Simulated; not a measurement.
## Zr$_{12}$H$_{2}$CO$_{24}$F$_{2}$: single-point calculation (part 2 of 2)

Zr$_{12}$H$_{2}$CO$_{24}$F$_{2}$ (slab, 41 atoms in the cell); DFT PBE+D3(BJ), scalar-relativistic, plane waves, PAW, no spin polarisation; cutoff 420 eV, 3×3×1 k-mesh, Gaussian smearing of 0.05 eV. The structure derives from an entry of the Crystallography Open Database. It belongs to a series of runs on one base structure; here: the whole at its places in the relaxed adsorbed structure.

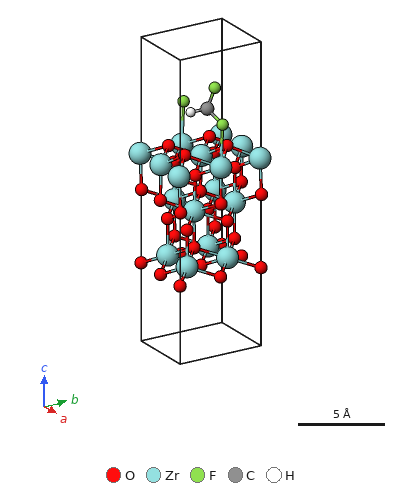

**Figure 1.** The input geometry (ball-and-stick view of the cell of the calculation, with the vacuum cut short, seen slightly off an axis). An atom can appear more than once, as a periodic image.

### The program's output, continued
```
--- Forces (eV/Å), atoms counted from 1 ---
  atom   1  O     -0.00389026     0.01577561    -0.66648427
  atom   2  O      0.01272128    -0.01057206    -0.66690899
  atom   3  O      0.00316260     0.00065776    -0.68080876
  atom   4  O     -0.01325146    -0.00637396    -0.67199493
  atom   5  Zr     0.02219688     0.00861752     0.94445214
  atom   6  Zr    -0.02819990    -0.01194480     0.85525510
  atom   7  Zr    -0.02170722     0.04301508     0.81466532
  atom   8  Zr     0.03028659    -0.03831668     0.81777094
  atom   9  O      0.04705180     0.02637771     0.26179032
  atom  10  O      0.02328553     0.01493966     0.05664361
  atom  11  O     -0.04675801    -0.00258859     0.35678903
  atom  12  O     -0.02474978    -0.03881785     0.36268966
  atom  13  O     -0.32985954    -0.04358677    -0.26144226
  atom  14  O     -0.19552902    -0.26369333    -0.25056699
  atom  15  O      0.34782650     0.19465402    -0.52101958
  atom  16  O      0.17722681     0.11186278    -0.75318872
  atom  17  Zr    -0.00063726     0.00214250    -0.00050469
  atom  18  Zr     0.00275876     0.00397746     0.00641239
  atom  19  Zr     0.00035699    -0.00253035     0.00759050
  atom  20  Zr    -0.00380726     0.00082962    -0.00049795
  atom  21  O     -0.00093475    -0.00214864    -0.00177557
  atom  22  O     -0.00167545    -0.00068652    -0.00445660
  atom  23  O      0.00061634    -0.00008469    -0.00390968
  atom  24  O      0.00192771     0.00036076    -0.00385735
  atom  25  O      0.00828022    -0.00810263    -0.00237871
  atom  26  O     -0.00409902     0.00367883    -0.00158128
  atom  27  O      0.00111523    -0.00365282    -0.00832981
  atom  28  O      0.00124111    -0.00078412     0.00357907
  atom  29  Zr     0.00885682     0.00595089    -0.00109148
  atom  30  Zr    -0.01436051     0.00995508     0.00735858
  atom  31  Zr    -0.00694146     0.00065187    -0.00022639
  atom  32  Zr    -0.00104524    -0.00332235     0.00888247
  atom  33  O     -0.00452742     0.00415885     0.00055251
  atom  34  O      0.00409059    -0.00572994    -0.00015464
  atom  35  O      0.00998286    -0.00212164     0.00209063
  atom  36  O     -0.00050816    -0.00386901    -0.00676909
  atom  37  F      0.00582388     0.00420478     0.00643664
  atom  38  C     -0.01298131     0.00330555    -0.00628852
  atom  39  F      0.00919848     0.00469621     0.00309906
  atom  40  H     -0.00500807    -0.00229392    -0.00254335
  atom  41  H      0.00245786    -0.00860153     0.00072999
  max |Σ_I F_I| component: 9.64e-6 eV/Å
--- Band table (eV; the first three rows and the last of 5) ---
  k-point 0: bands = ["-48.3944", "-48.3684", "-48.3674", "-48.3608", "-48.3434", "-48.3396", "-48.3250", "-48.2794", "-48.2674", "-48.1934", "-48.0497", "-48.0298", "-26.8731", "-26.8682", "-26.8658", "-26.7980", "-26.7711", "-26.7629", "-26.7594", "-26.6528", "-26.6278", "-26.5820", "-26.5382", "-26.4668", "-26.4616", "-26.4562", "-26.3643", "-26.3471", "-26.3371", "-26.3263", "-26.3256", "-26.3026", "-26.2995", "-26.2642", "-26.2580", "-26.2553", "-26.2482", "-26.2315", "-26.2251", "-26.1785",
      "-26.1784", "-26.1691", "-26.1604", "-26.1507", "-26.1172", "-26.0114", "-25.9714", "-25.9101", "-25.4765", "-24.1058", "-18.1914", "-17.3756", "-17.3700", "-17.3535", "-17.3099", "-17.2249", "-16.8955", "-16.8581", "-16.8412", "-16.6981", "-16.6960", "-16.6709", "-16.5259", "-16.5182", "-16.4830", "-16.3117", "-15.8022", "-15.7967", "-15.7963", "-15.6568", "-15.5850", "-15.5412", "-15.5217", "-15.4588", "-11.5442", "-7.5496", "-7.3695", "-7.2871", "-5.7741", "-5.7705",
      "-5.7608", "-5.2935", "-5.2916", "-4.9925", "-4.6268", "-4.5891", "-4.5786", "-4.5340", "-4.5334", "-4.3885", "-4.3305", "-4.3156", "-4.3120", "-4.2811", "-4.2710", "-4.2647", "-4.2281", "-4.1843", "-4.0772", "-3.8013", "-3.7888", "-3.7596", "-3.7087", "-3.6929", "-3.6819", "-3.6762", "-3.5768", "-3.0887", "-3.0539", "-3.0209", "-2.4708", "-2.4502", "-2.4422", "-2.4261", "-2.3141", "-2.1822", "-2.1806", "-2.1786", "-2.1532", "-2.0973",
      "-2.0538", "-2.0361", "-1.8790", "-1.8696", "-1.8471", "-1.8213", "-1.8126", "-1.7862", "-1.7612", "-1.7243", "-1.6956", "-1.6803", "-1.6713", "-1.6494", "-1.6343", "-1.5719", "-1.5338", "-1.3157", "-1.3119", "-1.2997", "-1.1168", "-1.0888", "-1.0817", "-0.9331", "-0.9278", "-0.8885", "-0.7499", "-0.6970", "-0.6623", "-0.6350", "-0.6091", "-0.4724", "-0.3826", "-0.2754", "3.2976", "3.3111", "3.5799", "3.6031", "3.6754", "3.6916",
      "3.7384", "3.7808", "3.7862", "3.7895", "3.8258", "3.8417", "3.8856", "3.8901", "3.9083", "3.9209", "4.0867", "4.2132", "4.2288", "4.2599", "4.2982", "4.4719", "4.4980", "4.5093", "4.5934", "4.8781", "4.8784", "4.8860", "5.0454", "5.1425", "5.1851", "5.4375", "5.7314", "5.9477", "5.9728", "5.9873", "6.0424", "6.0772", "6.1355", "6.1923", "6.2402"]
  k-point 1: bands = ["-48.3871", "-48.3736", "-48.3666", "-48.3614", "-48.3429", "-48.3372", "-48.3286", "-48.2774", "-48.2708", "-48.1934", "-48.0479", "-48.0321", "-26.7967", "-26.7889", "-26.7686", "-26.7532", "-26.7077", "-26.7010", "-26.6785", "-26.5874", "-26.5778", "-26.5559", "-26.5474", "-26.5096", "-26.4915", "-26.4646", "-26.3948", "-26.3915", "-26.3676", "-26.3634", "-26.3513", "-26.3431", "-26.3173", "-26.3112", "-26.3030", "-26.2910", "-26.2746", "-26.2553", "-26.2382", "-26.2313",
      "-26.2137", "-26.1970", "-26.1581", "-26.1475", "-26.1190", "-26.0323", "-26.0246", "-25.9713", "-25.4764", "-24.1058", "-17.8874", "-17.3902", "-17.1778", "-17.1640", "-17.1120", "-17.0169", "-16.9001", "-16.8657", "-16.8576", "-16.7515", "-16.7031", "-16.6820", "-16.5380", "-16.4992", "-16.4880", "-16.4627", "-15.9330", "-15.8923", "-15.8905", "-15.8151", "-15.6943", "-15.6368", "-15.6048", "-15.5707", "-11.5442", "-7.5487", "-7.3688", "-7.2874", "-5.3851", "-5.3810",
      "-5.3060", "-5.0668", "-4.9848", "-4.8859", "-4.7513", "-4.7422", "-4.5871", "-4.5535", "-4.4013", "-4.3825", "-4.3573", "-4.3521", "-4.2862", "-4.2640", "-4.1897", "-4.1475", "-4.0945", "-3.9873", "-3.9340", "-3.8948", "-3.8641", "-3.8342", "-3.7564", "-3.6941", "-3.5860", "-3.5637", "-3.4006", "-3.2887", "-3.2378", "-3.1968", "-2.9707", "-2.9442", "-2.8591", "-2.6964", "-2.6854", "-2.5543", "-2.5403", "-2.4688", "-2.3424", "-2.2901",
      "-2.2407", "-2.1601", "-2.1096", "-2.0643", "-2.0116", "-1.9442", "-1.9275", "-1.8604", "-1.8380", "-1.7511", "-1.6943", "-1.6128", "-1.4858", "-1.4143", "-1.3897", "-1.2616", "-1.2353", "-1.2019", "-1.1461", "-1.1173", "-1.1023", "-1.0690", "-1.0440", "-1.0260", "-0.9862", "-0.8859", "-0.7325", "-0.7158", "-0.6493", "-0.6282", "-0.6124", "-0.5261", "-0.4167", "-0.3723", "3.5006", "3.5257", "3.6070", "3.6970", "3.7340", "3.7517",
      "3.8273", "3.8554", "3.8800", "3.9073", "3.9232", "3.9793", "4.0129", "4.0596", "4.0797", "4.1603", "4.2107", "4.2448", "4.2706", "4.3468", "4.3791", "4.4448", "4.5062", "4.5306", "4.8049", "4.8292", "4.8799", "4.8919", "5.1324", "5.2306", "5.3159", "5.5093", "5.9643", "6.0800", "6.0953", "6.1416", "6.1463", "6.2134", "6.2463", "6.3712", "6.5185"]
  k-point 2: bands = ["-48.3882", "-48.3684", "-48.3668", "-48.3659", "-48.3430", "-48.3389", "-48.3249", "-48.2821", "-48.2674", "-48.1929", "-48.0504", "-48.0300", "-26.7942", "-26.7931", "-26.7658", "-26.7505", "-26.7154", "-26.7004", "-26.6764", "-26.6058", "-26.5772", "-26.5578", "-26.5414", "-26.5092", "-26.4798", "-26.4652", "-26.3898", "-26.3856", "-26.3730", "-26.3548", "-26.3526", "-26.3453", "-26.3184", "-26.3127", "-26.3041", "-26.2853", "-26.2748", "-26.2501", "-26.2370", "-26.2318",
      "-26.1958", "-26.1877", "-26.1595", "-26.1558", "-26.1405", "-26.0710", "-26.0508", "-25.9166", "-25.4764", "-24.1058", "-17.8879", "-17.3896", "-17.1923", "-17.1475", "-17.1125", "-17.0223", "-16.9078", "-16.8665", "-16.8567", "-16.7526", "-16.7076", "-16.6721", "-16.5427", "-16.4939", "-16.4869", "-16.4564", "-15.9333", "-15.8927", "-15.8900", "-15.8164", "-15.7106", "-15.6132", "-15.6072", "-15.5774", "-11.5444", "-7.5482", "-7.3695", "-7.2871", "-5.3830", "-5.3813",
      "-5.3071", "-5.0665", "-4.9859", "-4.8876", "-4.7522", "-4.7496", "-4.5796", "-4.5568", "-4.4157", "-4.3871", "-4.3474", "-4.3458", "-4.2799", "-4.2680", "-4.1988", "-4.1146", "-4.1049", "-3.9540", "-3.9334", "-3.9221", "-3.8486", "-3.8316", "-3.7533", "-3.6916", "-3.5949", "-3.5738", "-3.4048", "-3.2514", "-3.2268", "-3.2146", "-2.9743", "-2.9510", "-2.8223", "-2.6973", "-2.6951", "-2.5625", "-2.5140", "-2.4841", "-2.3315", "-2.3024",
      "-2.2974", "-2.1588", "-2.1167", "-2.0678", "-1.9895", "-1.9657", "-1.9383", "-1.8597", "-1.8345", "-1.7500", "-1.7008", "-1.6153", "-1.4984", "-1.4530", "-1.3595", "-1.2750", "-1.2097", "-1.1844", "-1.1403", "-1.1208", "-1.1098", "-1.0667", "-1.0240", "-1.0034", "-0.9907", "-0.9009", "-0.7459", "-0.7194", "-0.6443", "-0.6204", "-0.6055", "-0.5106", "-0.4388", "-0.3689", "3.4884", "3.5160", "3.6162", "3.6793", "3.7190", "3.7582",
      "3.8300", "3.8584", "3.8726", "3.9017", "3.9409", "3.9560", "4.0233", "4.0680", "4.1568", "4.1654", "4.2085", "4.2370", "4.2526", "4.2804", "4.3729", "4.4688", "4.5088", "4.5627", "4.7999", "4.8249", "4.8824", "4.8953", "5.0885", "5.2032", "5.3144", "5.5083", "5.9303", "6.0305", "6.1000", "6.1264", "6.1440", "6.1924", "6.2500", "6.3625", "6.4616"]
  k-point 4: bands = ["-48.3871", "-48.3734", "-48.3666", "-48.3615", "-48.3428", "-48.3372", "-48.3286", "-48.2773", "-48.2708", "-48.1933", "-48.0480", "-48.0320", "-26.7963", "-26.7890", "-26.7687", "-26.7530", "-26.7084", "-26.7003", "-26.6789", "-26.5859", "-26.5792", "-26.5559", "-26.5479", "-26.5093", "-26.4915", "-26.4645", "-26.3948", "-26.3916", "-26.3678", "-26.3635", "-26.3511", "-26.3427", "-26.3174", "-26.3110", "-26.3033", "-26.2912", "-26.2747", "-26.2550", "-26.2383", "-26.2312",
      "-26.2142", "-26.1969", "-26.1561", "-26.1490", "-26.1167", "-26.0389", "-26.0259", "-25.9656", "-25.4765", "-24.1058", "-17.8874", "-17.3903", "-17.1780", "-17.1638", "-17.1121", "-17.0169", "-16.8997", "-16.8676", "-16.8569", "-16.7506", "-16.7029", "-16.6826", "-16.5377", "-16.4996", "-16.4884", "-16.4628", "-15.9331", "-15.8924", "-15.8904", "-15.8152", "-15.6948", "-15.6386", "-15.6032", "-15.5690", "-11.5442", "-7.5487", "-7.3688", "-7.2877", "-5.3849", "-5.3815",
      "-5.3055", "-5.0665", "-4.9850", "-4.8857", "-4.7518", "-4.7424", "-4.5863", "-4.5529", "-4.4028", "-4.3820", "-4.3558", "-4.3537", "-4.2846", "-4.2652", "-4.1902", "-4.1516", "-4.0903", "-3.9844", "-3.9379", "-3.8960", "-3.8635", "-3.8320", "-3.7484", "-3.6989", "-3.5856", "-3.5673", "-3.4014", "-3.2893", "-3.2387", "-3.1981", "-2.9715", "-2.9432", "-2.8572", "-2.6966", "-2.6856", "-2.5592", "-2.5379", "-2.4712", "-2.3388", "-2.2948",
      "-2.2400", "-2.1547", "-2.1174", "-2.0630", "-2.0084", "-1.9449", "-1.9266", "-1.8594", "-1.8367", "-1.7494", "-1.6912", "-1.6110", "-1.4873", "-1.4158", "-1.3920", "-1.2620", "-1.2340", "-1.2010", "-1.1466", "-1.1171", "-1.1010", "-1.0704", "-1.0443", "-1.0300", "-0.9850", "-0.8860", "-0.7332", "-0.7184", "-0.6467", "-0.6287", "-0.6100", "-0.5245", "-0.4154", "-0.3716", "3.5015", "3.5245", "3.6069", "3.6970", "3.7321", "3.7507",
      "3.8282", "3.8540", "3.8800", "3.9064", "3.9245", "3.9786", "4.0182", "4.0594", "4.0816", "4.1620", "4.2091", "4.2448", "4.2679", "4.3464", "4.3759", "4.4400", "4.5087", "4.5334", "4.8053", "4.8298", "4.8797", "4.8919", "5.1381", "5.2276", "5.3133", "5.5210", "5.9719", "6.0780", "6.0894", "6.1382", "6.1451", "6.2147", "6.2487", "6.3754", "6.5180"]
```

### Summary

```tsv
quantity	value
outcome	converged
electrons treated	308
free energy	−65787.5281 eV
work function, top face	5.04 eV
work function, bottom face	4.53 eV
Fermi energy	1.511 eV
gap on the k-point mesh	3.57 eV
work function (upper face)	5.04 eV
largest force (length of the vector)	0.945 eV/Å
hardware	4 threads of Intel Xeon (Sapphire Rapids), 32 GiB of memory available, shared host
wall time	44 s (CPU time 2.8 min)
peak memory	4.6 GiB
```
